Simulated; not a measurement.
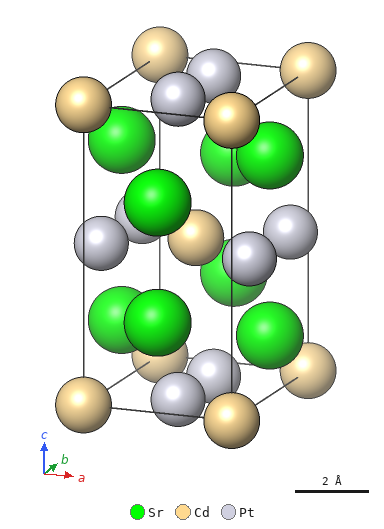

Drawn in the spheres-only manner and seen slightly off an axis. Lines trace the edges of the conventional unit cell. Cell: a = 4.393 Å, b = 5.647 Å, c = 8.560 Å, α = 90.00°, β = 90.00°, γ = 90.00°.

Summary of the structure:

The material is Sr₂CdPt₂. The structure has Immm (No. 71) symmetry and a body-centred orthorhombic lattice. It has 10 atoms to the cell (4 Sr, 2 Cd, 4 Pt).

The structure was taken from a measured structure from the Crystallography Open Database. The cell was then strained or its atoms displaced on purpose. It was set up as input for a calculation with the program.

Timing: the PBEsol fixed-volume relaxation behind this was stopped at its time limit after 4.2 min of wall time on one thread of Arm Neoverse V1. Shared host; development build.
